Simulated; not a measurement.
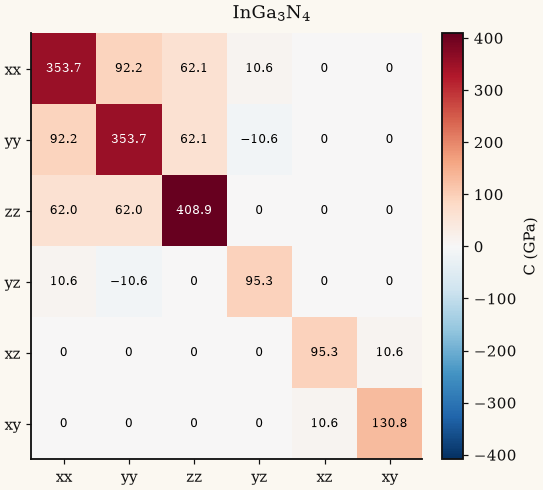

**Figure.** Stiffness matrix in Voigt order for InGa₃N₄, space group P3m1 (No. 156).

All six eigenvalues of the matrix are positive (the least is 92.4 GPa), so the crystal is mechanically stable as far as clamped-ion constants can tell (a necessary condition). Over all directions E runs from 241 to 392 GPa, a ratio of 1.62. E is 323 GPa along x, 323 GPa along y and 392 GPa along z, and 273 GPa along the body diagonal x + y + z. The Hill averages are K = 172 GPa and G = 121 GPa with the ions clamped, Poisson's ratio 0.21; K/G = 1.42.

Computed with an electronic-structure code: elastic stress-strain coefficients at zero temperature from small strains of the given cell, Voigt order xx yy zz yz xz xy, Cartesian axes of the cell vectors; plane waves with PAW datasets, Γ-centred k mesh. Level: PBEsol, no spin polarisation.

wave cutoff 420 eV; k mesh 12×12×4; occupations fixed; ions clamped; strain amplitude 0.002.

The given structure:
```
CELL_PARAMETERS angstrom
3.26399 0.00000 0.00000
-1.63200 2.82670 0.00000
0.00000 0.00000 10.71357
ATOMIC_POSITIONS crystal
In 0.00000 0.00000 0.99786
Ga 0.66667 0.33333 0.25936
Ga 0.66667 0.33333 0.73801
Ga 0.00000 0.00000 0.49855
N 0.66667 0.33333 0.07984
N 0.66667 0.33333 0.55610
N 0.00000 0.00000 0.31671
N 0.00000 0.00000 0.79536
```

Note: a crossing between the sampled k points may be missed.

Input file:
```
crystal:
  lattice:
    - [3.2639920986, 0.0, 0.0]
    - [-1.6319960493, 2.8267000752, 0.0]
    - [0.0, 0.0, 10.7135701366]
  atoms:
    - { symbol: In, position: [0.0, 0.0, 0.9978614845] }
    - { symbol: Ga, position: [0.6666666667, 0.3333333333, 0.2593647044] }
    - { symbol: Ga, position: [0.6666666667, 0.3333333333, 0.7380119424] }
    - { symbol: Ga, position: [0.0, 0.0, 0.498549737] }
    - { symbol: "N", position: [0.6666666667, 0.3333333333, 0.0798421447] }
    - { symbol: "N", position: [0.6666666667, 0.3333333333, 0.5560971753] }
    - { symbol: "N", position: [0.0, 0.0, 0.3167100779] }
    - { symbol: "N", position: [0.0, 0.0, 0.7953637339] }
basis:
  ecutwfc: 420
kpoints:
  mp_grid: { grid: [12, 12, 4] }
hamiltonian:
  xc: pbesol
scf:
  occupations: { method: fixed }
output:
  forces: true
  stress: true
  eigenvalues: true
  polarization: {}
elastic:
  mode: clamped_ion
  stencil: two_point
```

Launched with:
```bash
dft run input.yaml --threads 4 --pin off --max-ram 12288MiB --backend cpu --events-out ev --progress --plain --runs-dir out
```

Run time: the PBEsol elastic-constant run behind this (8 atoms in its input) took 7.6 min (wall time) on 4 threads of Intel Xeon at 2.5 GHz (Skylake/Cascade Lake), with a peak memory of 1.3 GiB. The host was shared, and the program was a development build.
